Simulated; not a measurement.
# Two runs on YRh

System: YRh (Pm-3m, 2 atoms in the cell).
Method of run A: DFT PBE, scalar-relativistic, plane waves, PAW, no spin polarisation.

The structure derives from an entry of the Crystallography Open Database. Text and figures count atoms from 1; the logs count them from 0 in places.

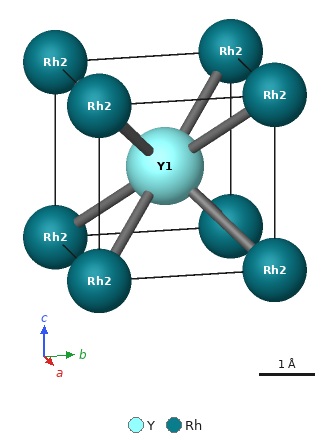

**Figure 1.** The structure (ball-and-stick view of the cell of the calculation, seen slightly off an axis; atoms are numbered from 1 in the order of the input). Near neighbours in the crystal (not all of them lie inside the picture): Y has 8 Rh at 2.86 Å; Rh has 8 Y at 2.86 Å.

**The input, run A**
```yaml
crystal:
  lattice:
    - [3.30479, 0.0, 0.0]
    - [0.0, 3.30479, 0.0]
    - [0.0, 0.0, 3.30479]
  atoms:
    - { symbol: "Y", position: [0.5, 0.5, 0.5] }
    - { symbol: Rh, position: [0.0, 0.0, 0.0] }
basis:
  ecutwfc: 420
kpoints:
  mp_grid: { grid: [14, 14, 14] }
hamiltonian:
  xc: pbe
scf:
  occupations: { method: gaussian, width: 0.15 }
output:
  forces: true
  stress: true
  eigenvalues: true
```

Command:
```bash
dft run input.yaml --threads 1 --pin off --max-ram 1228MiB --backend cpu --events-out ev --progress --plain --runs-dir out
```

Hardware: 1 thread of an Arm (aarch64) CPU, shared host.

**Output, shortened to warnings, some set-up lines, iterations and results (run A)**
```
Basis set: ecut = 420 eV, 739 PW (Γ), exchange–correlation on 48×48×48 points (8 copies of the dense FFT grid, shifted against one another)
Symmetry: 48 space group operations
k-points: 120 of 2744
Initial density: superposition of atomic densities (neutral atoms: chi_scale 0, normalization atom), corrected by the library's trained network
[...]
SCF iter   1: F=—  HF=-10253.026315 eV  |F-HF|=—  |Δ(HF+E_count)|=         —  Δρ=9.07e-4  dr2=1.34e-4  ethr=1.77e-3  ⟨swp⟩=4.1  Hψ=8745  notcnv=0
SCF iter   2: F=—  HF=-10253.027728 eV  |F-HF|=—  |Δ(HF+E_count)|=   1.41e-3  Δρ=5.14e-4  dr2=4.81e-5  ethr=4.79e-7  ⟨swp⟩=2.9  Hψ=5256  notcnv=0
SCF iter   3: F=—  HF=-10253.027770 eV  |F-HF|=—  |Δ(HF+E_count)|=   4.20e-5  Δρ=1.50e-4  dr2=1.32e-5  ethr=1.72e-7  ⟨swp⟩=2.0  Hψ=3286  notcnv=0
SCF iter   4: F=—  HF=-10253.027769 eV  |F-HF|=—  |Δ(HF+E_count)|=   1.38e-6  Δρ=5.61e-5  dr2=2.15e-6  ethr=4.73e-8  ⟨swp⟩=1.0  Hψ=2160  notcnv=0
SCF iter   5: F=—  HF=-10253.027768 eV  |F-HF|=—  |Δ(HF+E_count)|=   2.94e-7  Δρ=2.11e-5  dr2=2.09e-7  ethr=7.67e-9  ⟨swp⟩=1.8  Hψ=2447  notcnv=0
SCF iter   6: F=-10253.027768 eV  HF=-10253.027768 eV  |F-HF|=1.12e-8  |Δ(HF+E_count)|=   2.78e-8  Δρ=4.62e-6  dr2=1.34e-8  ethr=3.57e-10  ⟨swp⟩=4.0  Hψ=6589  notcnv=0
SCF 1 converged in 6 iterations: F = -10253.027768 eV  dr2 = 1.34e-8
SCF converged after 6 iterations
Free energy (F): -10253.027768 eV
Harris-Foulkes:  -10253.027768 eV  (|F-HF|=1.12e-8)
Internal energy: -10253.015201 eV  (E = F + TS)
E sigma→0 (E₀):  -10253.021485 eV
Entropy (-TS):   -0.012567 eV (-6.284 meV/atom)
Fermi energy:    17.484275 eV
--- Per-component energies (eV) ---
  E_band       = -192.120385
  E_kinetic    = 887.913081
  E_local      = -2418.076346  (includes V_loc(G=0)·N_el)
  E_nonlocal   = 407.744354
  E_hartree    = 869.917768
  E_xc         = -398.659558
  E_vxc        = -482.197132  (∫ρ·V_xc dr)
  E_paw        = -6414.089775  (= ΣΔE_a)
  E_vpaw       = -327.336358  (= ΣTr[D̂ρ^β])
  E_aug_tail   = 0.000903  (compensation charges beyond the density's cutoff)
  E_ewald      = -3187.765628
  E_smearing   = -0.012567  (= −TS)
  E_closure    = -0.000000  (closes the sum)
  Σ components = -10253.027768   (vs F -10253.027768, Δ=0.00e0)
--- Forces (eV/Å), atoms counted from 1 ---
  atom   1  Y      0.00000000     0.00000000     0.00000000
  atom   2  Rh    -0.00000000    -0.00000000     0.00000000
  max |Σ_I F_I| component: 2.76e-30 eV/Å
--- Stress (GPa, compression-positive) ---
       16.006346       0.000000       0.000000
        0.000000      16.006346       0.000000
        0.000000       0.000000      16.006346
  P = ⅓ Tr σ = 16.0063 GPa (160.063 kbar)
```

Run B used a changed input.

**The two runs side by side**

| quantity | run A | run B |
| --- | --- | --- |
| outcome | converged | converged |
| free energy per atom (eV) | −5126.5139 | −5126.5851 |
| energy per atom, smearing taken to zero (eV) | −5126.5107 | −5126.5831 |
| gap on the mesh (eV) | 0.00 | 0.00 |
| pressure (GPa) | 16.01 | 6.60 |
| volume per atom (Å³) | 18.05 | 19.16 |
| largest force (eV/Å) | 0.000 | 0.000 |
| SCF iterations | 6 | 6 |
| irreducible k-points | 120 | 288 |
| plane waves at Γ | 739 | 755 |
| wall time (shared host) | 3.7 s | 9.1 s |

What was changed in the input?

The change (lines with − go, lines with + come):
```diff
-    - [0.0, 0.0, 3.30479]
+    - [0.0, 0.0, 3.50921]
```

With the same functional and potentials, run B lies 71.2 meV per atom lower. The pressure goes from 16.01 to 6.60 GPa. The volume per atom goes from 18.05 to 19.16 Å³. The number of SCF iterations is the same. The irreducible k-points go from 120 to 288. The plane waves at Γ go from 739 to 755.

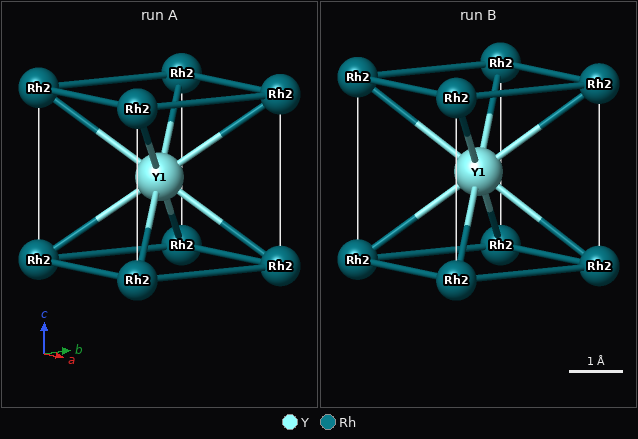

**Figure 2.** The two input geometries at one scale (ball-and-stick view of the cell of the calculation, seen at an oblique angle). No atom moves by more than 0.005 Å relative to the cell. Cell: a = b stay at 3.305 Å, c 3.305 → 3.509 Å (+6.2 %). Volume +6.2 %. Among the contacts that change: Y1–Rh2 2.862 → 2.922 Å.

**Output, shortened to warnings, some set-up lines, iterations and results (run B)**
```
Basis set: ecut = 420 eV, 755 PW (Γ), exchange–correlation on 48×48×48 points (8 copies of the dense FFT grid, shifted against one another)
Symmetry: 16 space group operations
k-points: 288 of 2744
Initial density: superposition of atomic densities (neutral atoms: chi_scale 0, normalization atom), corrected by the library's trained network
[...]
SCF iter   1: F=—  HF=-10253.168811 eV  |F-HF|=—  |Δ(HF+E_count)|=         —  Δρ=1.70e-3  dr2=3.02e-4  ethr=1.77e-3  ⟨swp⟩=4.1  Hψ=20906  notcnv=0
SCF iter   2: F=—  HF=-10253.170251 eV  |F-HF|=—  |Δ(HF+E_count)|=   1.44e-3  Δρ=8.18e-4  dr2=8.40e-5  ethr=1.08e-6  ⟨swp⟩=2.3  Hψ=11700  notcnv=0
SCF iter   3: F=—  HF=-10253.170263 eV  |F-HF|=—  |Δ(HF+E_count)|=   1.15e-5  Δρ=1.22e-4  dr2=1.01e-5  ethr=3.00e-7  ⟨swp⟩=2.9  Hψ=9620  notcnv=0
SCF iter   4: F=—  HF=-10253.170262 eV  |F-HF|=—  |Δ(HF+E_count)|=   8.56e-7  Δρ=2.67e-5  dr2=3.07e-7  ethr=3.59e-8  ⟨swp⟩=1.6  Hψ=5448  notcnv=0
SCF iter   5: F=-10253.170262 eV  HF=-10253.170262 eV  |F-HF|=8.77e-9  |Δ(HF+E_count)|=   1.32e-8  Δρ=6.20e-6  dr2=1.35e-8  ethr=1.10e-9  ⟨swp⟩=2.4  Hψ=7888  notcnv=0
SCF iter   6: F=-10253.170262 eV  HF=-10253.170262 eV  |F-HF|=1.55e-9  |Δ(HF+E_count)|=   4.62e-9  Δρ=2.20e-6  dr2=2.00e-9  ethr=4.83e-11  ⟨swp⟩=1.7  Hψ=16729  notcnv=0
SCF 1 converged in 6 iterations: F = -10253.170262 eV  dr2 = 2.00e-9
SCF converged after 6 iterations
Free energy (F): -10253.170262 eV
Harris-Foulkes:  -10253.170262 eV  (|F-HF|=1.55e-9)
Internal energy: -10253.162169 eV  (E = F + TS)
E sigma→0 (E₀):  -10253.166216 eV
Entropy (-TS):   -0.008093 eV (-4.046 meV/atom)
Fermi energy:    16.249776 eV
--- Per-component energies (eV) ---
  E_band       = -223.391640
  E_kinetic    = 884.359518
  E_local      = -2511.244009  (includes V_loc(G=0)·N_el)
  E_nonlocal   = 407.366396
  E_hartree    = 901.767909
  E_xc         = -397.359172
  E_vxc        = -480.420721  (∫ρ·V_xc dr)
  E_paw        = -6413.830914  (= ΣΔE_a)
  E_vpaw       = -326.991501  (= ΣTr[D̂ρ^β])
  E_aug_tail   = 0.000890  (compensation charges beyond the density's cutoff)
  E_ewald      = -3124.222787
  E_smearing   = -0.008093  (= −TS)
  E_closure    = 0.000000  (closes the sum)
  Σ components = -10253.170262   (vs F -10253.170262, Δ=0.00e0)
--- Forces (eV/Å), atoms counted from 1 ---
  atom   1  Y      0.00000000     0.00000000     0.00000000
  atom   2  Rh    -0.00000000     0.00000000     0.00000000
  max |Σ_I F_I| component: 2.11e-29 eV/Å
--- Stress (GPa, compression-positive) ---
        7.825487       0.000000       0.000000
        0.000000       7.825487       0.000000
        0.000000       0.000000       4.163461
  P = ⅓ Tr σ = 6.6048 GPa (66.048 kbar)
```

For run A: The cell is under a pressure of 16.0 GPa at this level, so it is not at its volume of zero pressure. For run B: The cell is under a pressure of 6.6 GPa at this level, so it is not at its volume of zero pressure.
